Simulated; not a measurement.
**A series of single points on ZrS**

System: ZrS (2 atoms in the cell).
Method: DFT PBEsol, scalar-relativistic, plane waves, PAW, no spin polarisation.

The 6 runs differ only in the geometry, by a strain of the cell at fixed fractional positions. Against run 4, the strain is εxx = −0.05 η, εxy = η and εyy = −0.05 η. The structure derives from an entry of the Crystallography Open Database.

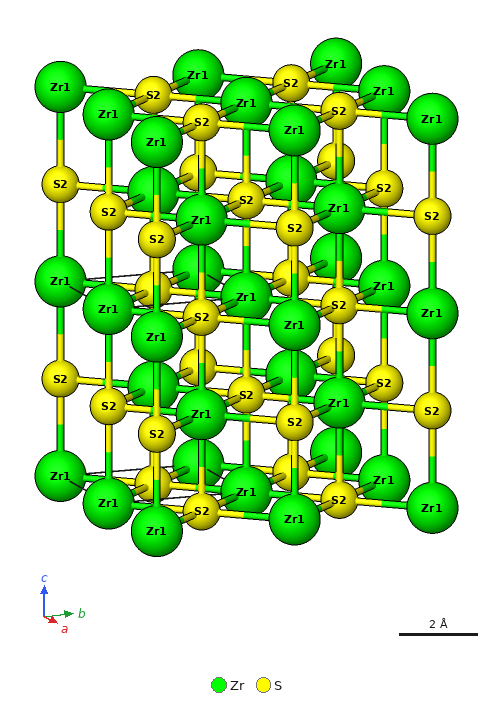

Figure 1. The structure of run 4 (ball-and-stick view of the cell 2 times as large as that of the calculation, set on its symmetry axes, repeated 2 × 2 × 2, seen slightly off an axis; atoms are numbered from 1 in the order of the input).

## Input of run 4
```yaml
crystal:
  lattice:
    - [0.1210170801, 2.58307535, 2.58307535]
    - [2.58307535, 0.1210170801, 2.58307535]
    - [2.7040924301, 2.7040924301, 0.0]
  atoms:
    - { symbol: Zr, position: [0.0, 0.0, 0.0] }
    - { symbol: S, position: [0.5, 0.5, 0.5] }
basis:
  ecutwfc: 420
kpoints:
  mp_grid: { grid: [20, 20, 20] }
hamiltonian:
  xc: pbesol
scf:
  occupations: { method: gaussian, width: 0.15 }
output:
  forces: true
  stress: true
  eigenvalues: true
```

Command:
```bash
dft run input.yaml --threads 1 --pin off --max-ram 2560MiB --backend cpu --events-out ev --progress --plain --runs-dir out
```

Run 2 differs from it as follows:
```diff
-    - [0.1210170801, 2.58307535, 2.58307535]
-    - [2.58307535, 0.1210170801, 2.58307535]
-    - [2.7040924301, 2.7040924301, 0.0]
+    - [-0.0968653256, 2.58307535, 2.58307535]
+    - [2.58307535, -0.0968653256, 2.58307535]
+    - [2.4862100244, 2.4862100244, 0.0]
```

## Results, with one run withheld

```csv
run,strain parameter η (%),"free energy per atom, from the lowest run given (meV)",pressure (GPa)
1,−12.2118,29.89,1.03
2,−8.4536,?,?
3,−2.8162,0.00,0.04
4,0.0000,10.95,0.38
5,0.9421,16.47,0.56
6,1.8791,22.84,0.78
```

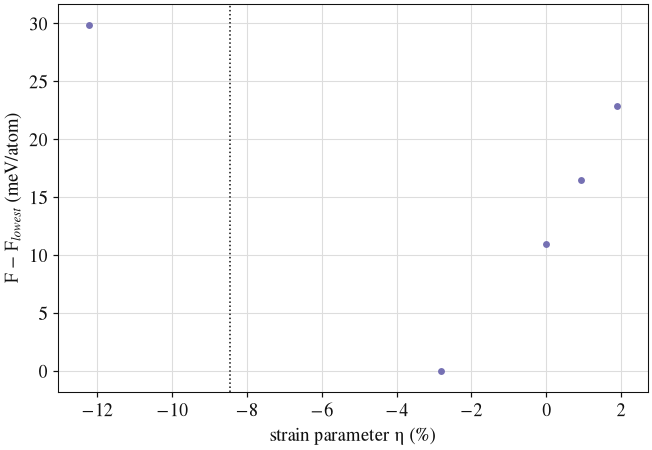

Figure 2. Free energy per atom of the runs given; the dotted line marks run 2.

Estimate the energy of run 2 from the others.

A cubic polynomial in the coordinate, fitted to the 5 runs given, misses them by under 0.01 meV per atom. With x = η + 2.4414, it reads F = 0.96541 + 2.7817 x + 0.54634 x² − 0.0042334 x³ (meV per atom). At run 2 it gives 4.91 meV per atom, and the run itself gives 6.39. The fit has its minimum at η = −4.9160 %.

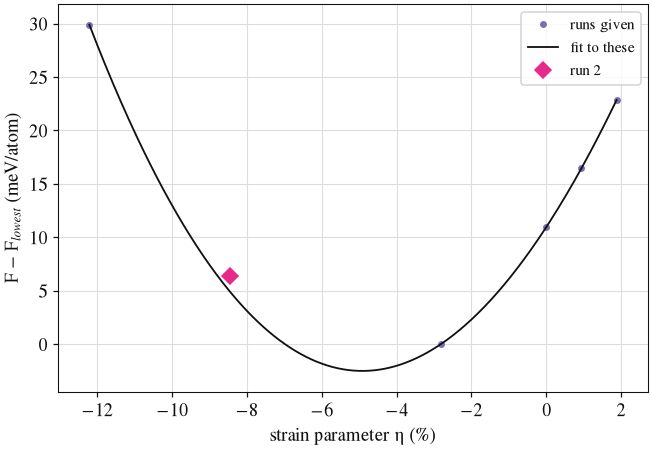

Figure 3. The fit and the withheld run.

## Output, shortened to warnings, some set-up lines, iterations and results (run 2)
```
Basis set: ecut = 420 eV, 675 PW (Γ), exchange–correlation on 50×50×48 points (8 copies of the dense FFT grid, shifted against one another)
Symmetry: 8 space group operations
k-points: 1166 of 8000
Initial density: superposition of atomic densities (neutral atoms: chi_scale 0, normalization atom), corrected by the library's trained network
[...]
SCF iter   1: F=—  HF=-5016.598414 eV  |F-HF|=—  |Δ(HF+E_count)|=         —  Δρ=4.00e-3  dr2=6.11e-3  ethr=1.77e-3  ⟨swp⟩=5.5  Hψ=189906  notcnv=0
SCF iter   2: F=—  HF=-5016.595568 eV  |F-HF|=—  |Δ(HF+E_count)|=   2.85e-3  Δρ=2.63e-3  dr2=2.63e-3  ethr=3.39e-5  ⟨swp⟩=1.5  Hψ=30182  notcnv=0
SCF iter   3: F=—  HF=-5016.594832 eV  |F-HF|=—  |Δ(HF+E_count)|=   7.36e-4  Δρ=6.21e-4  dr2=9.45e-5  ethr=1.46e-5  ⟨swp⟩=2.2  Hψ=25464  notcnv=0
SCF iter   4: F=—  HF=-5016.594807 eV  |F-HF|=—  |Δ(HF+E_count)|=   2.42e-5  Δρ=2.53e-4  dr2=1.41e-5  ethr=5.25e-7  ⟨swp⟩=2.8  Hψ=27170  notcnv=0
SCF iter   5: F=—  HF=-5016.594806 eV  |F-HF|=—  |Δ(HF+E_count)|=   1.35e-6  Δρ=5.80e-5  dr2=1.44e-6  ethr=7.85e-8  ⟨swp⟩=2.1  Hψ=27147  notcnv=0
SCF iter   6: F=-5016.594806 eV  HF=-5016.594806 eV  |F-HF|=1.51e-8  |Δ(HF+E_count)|=   4.45e-7  Δρ=9.10e-6  dr2=3.49e-8  ethr=5.56e-10  ⟨swp⟩=5.7  Hψ=90577  notcnv=0
SCF 1 converged in 6 iterations: F = -5016.594806 eV  dr2 = 3.49e-8
SCF converged after 6 iterations
Free energy (F): -5016.594806 eV
Harris-Foulkes:  -5016.594806 eV  (|F-HF|=1.51e-8)
Internal energy: -5016.580335 eV  (E = F + TS)
E sigma→0 (E₀):  -5016.587570 eV
Entropy (-TS):   -0.014470 eV (-7.235 meV/atom)
Fermi energy:    15.280071 eV
--- Per-component energies (eV) ---
  E_band       = -59.683652
  E_kinetic    = 446.514644
  E_local      = -670.820394  (includes V_loc(G=0)·N_el)
  E_nonlocal   = 109.526774
  E_hartree    = 211.805728
  E_xc         = -259.683766
  E_vxc        = -281.924269  (∫ρ·V_xc dr)
  E_paw        = -3484.433353  (= ΣΔE_a)
  E_vpaw       = -86.596076  (= ΣTr[D̂ρ^β])
  E_aug_tail   = 0.000026  (compensation charges beyond the density's cutoff)
  E_ewald      = -1369.717666
  E_core_change = 0.227670  (= ΣΔE_core)
  E_smearing   = -0.014470  (= −TS)
  E_closure    = 0.000000  (closes the sum)
  Σ components = -5016.594806   (vs F -5016.594806, Δ=0.00e0)
--- Forces (eV/Å), atoms counted from 1 ---
  atom   1  Zr    -0.00000000    -0.00000000     0.00000000
  atom   2  S      0.00000000     0.00000000     0.00000000
  max |Σ_I F_I| component: 1.38e-30 eV/Å
--- Stress (GPa, compression-positive) ---
        0.336216       2.028616      -0.000000
        2.028616       0.336216       0.000000
       -0.000000       0.000000       0.039278
  P = ⅓ Tr σ = 0.2372 GPa (2.372 kbar)
```

Cost: 6 timed runs behind this (PBEsol single point; inputs of 2 atoms) needed 19 to 20 s of wall time each (median 19 s), on one thread of Intel Xeon 6975P-C (Granite Rapids). The hosts were shared, and the program was a development build.
